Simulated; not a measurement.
Single-point calculation of AlGa$_{3}$N$_{4}$ (part 2 of 2)

AlGa$_{3}$N$_{4}$ (Pm, 64 atoms in the cell); DFT PBE, scalar-relativistic, plane waves, PAW, no spin polarisation; cutoff 420 eV, 2×2×1 k-mesh, Gaussian smearing of 0.05 eV. The structure derives from a Materials Project entry.

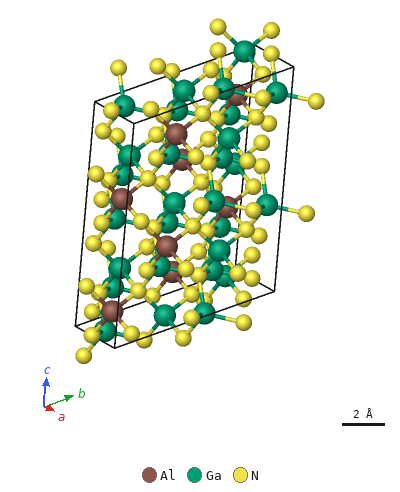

Figure 1. The structure as given in the input (ball-and-stick view of the cell of the calculation, seen slightly off an axis; bonded neighbours outside the cell are drawn too). An atom can appear more than once, as a periodic image.

Log, continued
```
  k-point 1: bands = ["-6.3794", "-6.3794", "-6.1119", "-6.1119", "-5.8814", "-5.8814", "-5.8106", "-5.8106", "-5.8004", "-5.8004", ... 77 levels left out ..., "-4.0015", "-3.9904", "-3.9904", "-3.9834", "-3.9834", "-3.9720", "-3.9720", "-3.9717", "-3.9717", "-3.9627", "-3.9627", "-3.9603", "-3.9603", "-3.9528", "-3.9528", "-3.9501", "-3.9501", "-3.9339", "-3.9339", "-3.9205", "-3.9205", "-3.9088", "-3.9088", "-3.9017", "-3.9017", "-3.8960", "-3.8960", "-3.8939", "-3.8939",
      "-3.8902", "-3.8902", "-3.8858", "-3.8858", "-3.8755", "-3.8755", "-3.8688", "-3.8688", "-3.5706", "-3.5706", "-3.4976", "-3.4976", "-3.4251", "-3.4251", "-3.3748", "-3.3748", "-3.1527", "-3.1527", "-2.9002", "-2.9002", "-2.8726", "-2.8726", "-2.8270", "-2.8270", "-2.7327", "-2.7327", "-2.6929", "-2.6929", "-2.4537", "-2.4537", "-2.3538", "-2.3538", "-2.3012", "-2.3012", "-2.1880", "-2.1880", "2.8667", "2.8667", "2.8847", "2.8847",
      "3.1127", "3.1127", "3.2013", "3.2013", "3.2525", "3.2525", "3.4109", "3.4109", "3.4236", "3.4236", "3.5649", "3.5649", "3.6840", "3.6840", "4.0838", "4.0838", "4.2473", "4.2473", "4.3680", "4.3680", "4.4145", "4.4145", "4.6348", "4.6348", "5.0725", "5.0725", "5.1646", "5.1646", "5.2742", "5.2742", "5.5023", "5.5023", "5.9194", "5.9194", "6.0419", "6.0419", "6.1930", "6.1930", "6.2404", "6.2404",
      "6.2983", "6.2983", "6.4245", "6.4245", "6.6709", "6.6709", "6.7250", "6.7250", "6.7961", "6.7961", "6.9748", "6.9748", "7.0955", "7.0955", "7.1195", "7.1195", "7.1614", "7.1614", "7.1652", "7.1652", "7.2084", "7.2084", "7.2222", "7.2222", "7.5462", "7.5462", "7.6204", "7.6204", "7.6998", "7.6998", "7.8001", "7.8001", "7.8192", "7.8192", "7.8785", "7.8785", "7.8907", "7.8907", "7.9261", "7.9261",
      "8.0006", "8.0006", "8.1364", "8.1364", "8.1997", "8.1997", "8.4419", "8.4419", "8.7236", "8.7236", "8.7905", "8.7905", "13.1158", "13.1158", "13.9738", "13.9738", "14.0450", "14.0450", "14.2586", "14.2586", "14.2586", "14.2586", "14.5513", "14.5514", "14.6684", "14.6684", "14.6754", "14.6754", "14.7881", "14.7881", "14.9814", "14.9814", "15.1210", "15.1210", "15.1402", "15.1402", "15.3183", "15.3183", "15.4921", "15.4921",
      "15.6321", "15.6321", "16.0122", "16.0123", "16.1253", "16.1253", "16.1587", "16.1587", "16.6645", "16.6645", "16.6986"]
  k-point 2: bands = ["-6.3792", "-6.3792", "-6.1127", "-6.1127", "-5.8840", "-5.8840", "-5.8030", "-5.8030", "-5.7931", "-5.7931", ... 77 levels left out ..., "-3.9899", "-3.9855", "-3.9855", "-3.9843", "-3.9843", "-3.9821", "-3.9821", "-3.9673", "-3.9673", "-3.9652", "-3.9652", "-3.9580", "-3.9580", "-3.9564", "-3.9564", "-3.9550", "-3.9550", "-3.9384", "-3.9384", "-3.9265", "-3.9265", "-3.9108", "-3.9108", "-3.9046", "-3.9046", "-3.9030", "-3.9030", "-3.8973", "-3.8973",
      "-3.8859", "-3.8859", "-3.8827", "-3.8827", "-3.8745", "-3.8745", "-3.8741", "-3.8741", "-3.5568", "-3.5568", "-3.4689", "-3.4689", "-3.3919", "-3.3919", "-3.3730", "-3.3730", "-3.1911", "-3.1911", "-2.9708", "-2.9708", "-2.8927", "-2.8927", "-2.8386", "-2.8386", "-2.6871", "-2.6871", "-2.6647", "-2.6647", "-2.4311", "-2.4311", "-2.3642", "-2.3642", "-2.2821", "-2.2821", "-2.2073", "-2.2073", "2.8634", "2.8634", "2.8811", "2.8811",
      "3.1233", "3.1233", "3.1838", "3.1838", "3.2328", "3.2328", "3.3683", "3.3683", "3.4463", "3.4463", "3.6007", "3.6007", "3.7515", "3.7515", "4.1248", "4.1248", "4.1748", "4.1748", "4.4161", "4.4161", "4.4587", "4.4587", "4.5012", "4.5012", "5.0662", "5.0662", "5.1454", "5.1454", "5.2946", "5.2946", "5.4793", "5.4793", "5.9364", "5.9364", "6.0553", "6.0553", "6.1831", "6.1831", "6.2743", "6.2743",
      "6.2867", "6.2867", "6.3858", "6.3858", "6.6652", "6.6652", "6.7240", "6.7240", "6.8500", "6.8500", "6.9579", "6.9579", "7.0612", "7.0612", "7.0945", "7.0945", "7.1762", "7.1762", "7.1827", "7.1827", "7.2278", "7.2278", "7.2282", "7.2282", "7.6046", "7.6046", "7.6165", "7.6165", "7.7187", "7.7187", "7.7798", "7.7798", "7.8538", "7.8538", "7.8551", "7.8551", "7.8946", "7.8946", "7.9512", "7.9512",
      "7.9520", "7.9520", "8.1267", "8.1267", "8.1790", "8.1790", "8.4654", "8.4654", "8.7001", "8.7001", "8.8063", "8.8063", "13.1034", "13.1034", "13.8971", "13.8971", "14.0008", "14.0008", "14.2208", "14.2208", "14.3701", "14.3701", "14.5264", "14.5264", "14.6374", "14.6374", "14.7074", "14.7074", "14.9059", "14.9059", "14.9864", "14.9864", "15.1384", "15.1384", "15.2355", "15.2355", "15.2643", "15.2643", "15.4957", "15.4957",
      "15.5360", "15.5360", "15.8572", "15.8572", "16.2186", "16.2186", "16.3957", "16.3957", "16.4638", "16.4638", "16.5604"]
  k-point 3: bands = ["-6.2130", "-6.1710", "-6.1250", "-6.1250", "-6.0872", "-5.9805", "-5.9029", "-5.9029", "-5.8032", "-5.7861", ... 77 levels left out ..., "-3.9911", "-3.9911", "-3.9815", "-3.9770", "-3.9770", "-3.9753", "-3.9751", "-3.9751", "-3.9713", "-3.9622", "-3.9598", "-3.9598", "-3.9592", "-3.9528", "-3.9428", "-3.9418", "-3.9387", "-3.9277", "-3.9277", "-3.9267", "-3.9244", "-3.9176", "-3.9176", "-3.9130", "-3.9130", "-3.9107", "-3.9059", "-3.9051", "-3.9044",
      "-3.8984", "-3.8962", "-3.8962", "-3.8720", "-3.8720", "-3.8689", "-3.8604", "-3.8591", "-3.8569", "-3.8564", "-3.6435", "-3.6435", "-3.4901", "-3.4901", "-3.2415", "-3.1373", "-3.0329", "-3.0270", "-3.0270", "-2.9414", "-2.7357", "-2.7357", "-2.7344", "-2.7344", "-2.6872", "-2.6439", "-2.5993", "-2.5513", "-2.5227", "-2.5227", "-2.4819", "-2.3694", "-2.2394", "-2.2394", "-2.2011", "-2.1542", "2.4956", "2.5763", "2.6143", "2.6488",
      "2.9371", "3.0339", "3.1717", "3.1717", "3.2778", "3.3493", "3.4340", "3.4340", "3.5188", "3.5188", "3.6037", "3.6565", "3.6565", "3.7813", "3.9750", "3.9750", "4.0169", "4.4214", "4.5442", "4.5442", "4.6466", "4.6466", "4.9328", "4.9328", "5.0421", "5.0751", "5.0784", "5.2101", "5.3368", "5.3609", "5.6459", "5.6986", "5.6986", "5.7074", "5.7327", "5.7327", "6.0758", "6.0758", "6.1497", "6.2446",
      "6.2446", "6.3565", "6.3565", "6.5774", "6.5774", "6.6048", "6.6578", "6.6578", "6.7808", "6.7808", "7.0527", "7.0557", "7.0919", "7.1272", "7.1773", "7.1973", "7.2402", "7.2933", "7.3022", "7.3026", "7.3203", "7.3468", "7.3472", "7.3526", "7.3526", "7.3677", "7.4172", "7.4508", "7.4508", "7.4747", "7.4928", "7.5006", "7.6493", "7.6493", "7.7254", "7.7254", "8.0853", "8.0853", "8.2336", "8.2336",
      "8.3167", "8.3167", "8.3483", "8.3880", "8.4301", "8.4301", "8.4506", "8.5131", "8.5459", "8.7675", "8.7694", "8.7900", "13.5484", "13.5943", "13.6184", "13.6766", "13.6893", "13.7219", "13.7575", "13.8907", "13.9039", "13.9039", "14.1044", "14.2176", "14.2768", "14.2768", "14.5038", "14.5038", "14.8197", "14.8580", "14.8585", "14.8585", "15.3021", "15.6146", "15.6146", "15.6298", "15.6911", "15.6911", "15.7241", "15.7241",
      "15.9912", "16.1679", "16.1679", "16.2156", "16.3363", "16.4495", "16.4495", "16.6004", "16.6754", "16.6754", "16.7805"]
```

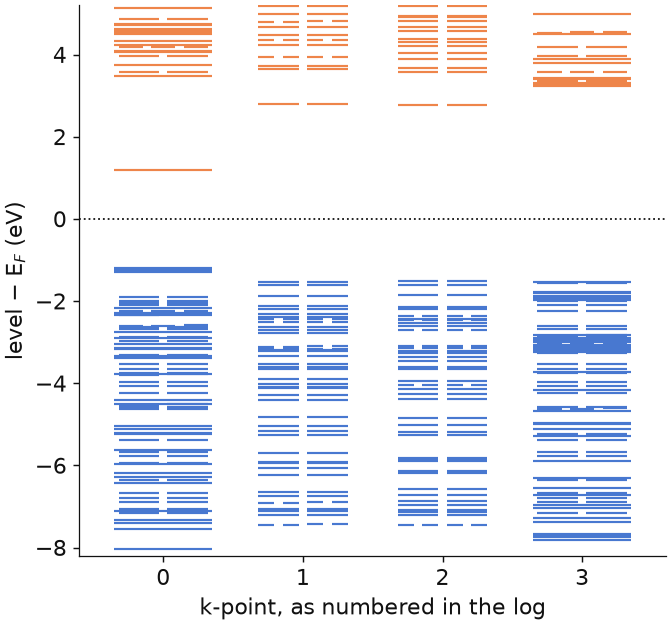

Figure 2. Kohn–Sham levels near the Fermi level (dotted) at the few k-points that the log prints; levels within 0.02 eV of each other stand side by side. Among these points the highest filled and lowest empty levels are 2.40 eV apart, which is the gap on the mesh.

This output came from the following input.

Input file
```yaml
crystal:
  lattice:
    - [5.141872, -3.167078, 5.483653]
    - [5.149307, -3.167078, -5.483653]
    - [10.29118, 6.334155, -1.0e-06]
  atoms:
    - { symbol: Al, position: [0.208778, 0.541473, 0.125125] }
    - { symbol: Al, position: [0.708778, 0.041473, 0.125125] }
    - { symbol: Al, position: [0.958778, 0.291473, 0.375125] }
    - { symbol: Al, position: [0.458778, 0.791473, 0.375125] }
    - { symbol: Al, position: [0.708778, 0.041473, 0.625125] }
    - { symbol: Al, position: [0.208778, 0.541473, 0.625125] }
    - { symbol: Al, position: [0.458778, 0.791473, 0.875125] }
    - { symbol: Al, position: [0.958778, 0.291473, 0.875125] }
    - { symbol: Ga, position: [0.167358, 0.832212, 0.249785] }
    - { symbol: Ga, position: [0.667358, 0.332212, 0.249785] }
    - { symbol: Ga, position: [0.917358, 0.582212, 0.499785] }
    - { symbol: Ga, position: [0.417358, 0.082212, 0.499785] }
    - { symbol: Ga, position: [0.667358, 0.332212, 0.749785] }
    - { symbol: Ga, position: [0.167358, 0.832212, 0.749785] }
    - { symbol: Ga, position: [0.417358, 0.082212, 0.999785] }
    - { symbol: Ga, position: [0.917358, 0.582212, 0.999785] }
    - { symbol: Ga, position: [0.540447, 0.709121, 0.124784] }
    - { symbol: Ga, position: [0.040447, 0.209121, 0.124784] }
    - { symbol: Ga, position: [0.290447, 0.459121, 0.374784] }
    - { symbol: Ga, position: [0.790447, 0.959121, 0.374784] }
    - { symbol: Ga, position: [0.040447, 0.209121, 0.624784] }
    - { symbol: Ga, position: [0.540447, 0.709121, 0.624784] }
    - { symbol: Ga, position: [0.790447, 0.959121, 0.874784] }
    - { symbol: Ga, position: [0.290447, 0.459121, 0.874784] }
    - { symbol: Ga, position: [0.333098, 0.166857, 0.249977] }
    - { symbol: Ga, position: [0.833098, 0.666857, 0.249977] }
    - { symbol: Ga, position: [0.083098, 0.916857, 0.499977] }
    - { symbol: Ga, position: [0.583098, 0.416857, 0.499977] }
    - { symbol: Ga, position: [0.833098, 0.666857, 0.749977] }
    - { symbol: Ga, position: [0.333098, 0.166857, 0.749977] }
    - { symbol: Ga, position: [0.583098, 0.416857, 0.999977] }
    - { symbol: Ga, position: [0.083098, 0.916857, 0.999977] }
    - { symbol: "N", position: [0.075458, 0.734161, 0.15481] }
    - { symbol: "N", position: [0.575458, 0.234161, 0.15481] }
    - { symbol: "N", position: [0.825458, 0.484161, 0.40481] }
    - { symbol: "N", position: [0.325458, 0.984161, 0.40481] }
    - { symbol: "N", position: [0.575458, 0.234161, 0.65481] }
    - { symbol: "N", position: [0.075458, 0.734161, 0.65481] }
    - { symbol: "N", position: [0.325458, 0.984161, 0.90481] }
    - { symbol: "N", position: [0.825458, 0.484161, 0.90481] }
    - { symbol: "N", position: [0.44184, 0.616575, 0.029207] }
    - { symbol: "N", position: [0.94184, 0.116575, 0.029207] }
    - { symbol: "N", position: [0.19184, 0.366575, 0.279207] }
    - { symbol: "N", position: [0.69184, 0.866575, 0.279207] }
    - { symbol: "N", position: [0.94184, 0.116575, 0.529207] }
    - { symbol: "N", position: [0.44184, 0.616575, 0.529207] }
    - { symbol: "N", position: [0.69184, 0.866575, 0.779207] }
    - { symbol: "N", position: [0.19184, 0.366575, 0.779207] }
    - { symbol: "N", position: [0.238137, 0.071987, 0.155062] }
    - { symbol: "N", position: [0.738137, 0.571987, 0.155062] }
    - { symbol: "N", position: [0.988137, 0.821987, 0.405062] }
    - { symbol: "N", position: [0.488137, 0.321987, 0.405062] }
    - { symbol: "N", position: [0.738137, 0.571987, 0.655062] }
    - { symbol: "N", position: [0.238137, 0.071987, 0.655062] }
    - { symbol: "N", position: [0.488137, 0.321987, 0.905062] }
    - { symbol: "N", position: [0.988137, 0.821987, 0.905062] }
    - { symbol: "N", position: [0.366785, 0.699516, 0.283151] }
    - { symbol: "N", position: [0.866785, 0.199516, 0.283151] }
    - { symbol: "N", position: [0.116785, 0.449516, 0.533151] }
    - { symbol: "N", position: [0.616785, 0.949516, 0.533151] }
    - { symbol: "N", position: [0.866785, 0.199516, 0.783151] }
    - { symbol: "N", position: [0.366785, 0.699516, 0.783151] }
    - { symbol: "N", position: [0.616785, 0.949516, 0.033151] }
    - { symbol: "N", position: [0.116785, 0.449516, 0.033151] }
basis:
  ecutwfc: 420
  fft_grid_basis: typed
kpoints:
  mp_grid: { grid: [2, 2, 1] }
hamiltonian:
  xc: pbe
  pseudopotentials: { kind: paw }
scf:
  occupations: { method: gaussian, width: 0.05 }
output:
  forces: true
  stress: false
  eigenvalues: true
  bader: false
  write_density: true
  volumetric_format: npy
```

Launch command:
```bash
dft run input.yaml --threads 8 --pin off --max-ram 16384MiB --backend cpu --events-out ev --progress --plain --runs-dir out
```

Results in brief

| quantity | value |
| --- | --- |
| outcome | converged |
| space group (tolerance 0.01 Å) | Pm (6) |
| electrons treated | 496 |
| free energy | −107423.3716 eV |
| Fermi energy | 10.319 eV |
| gap on the k-point mesh | 2.40 eV |
| largest force (length of the vector) | 0.028 eV/Å |
| hardware | 8 threads of Arm Neoverse N1, 24 GiB of memory available, shared host |
| wall time | 18 s (CPU time 2.3 min) |
| peak memory | 4.2 GiB |
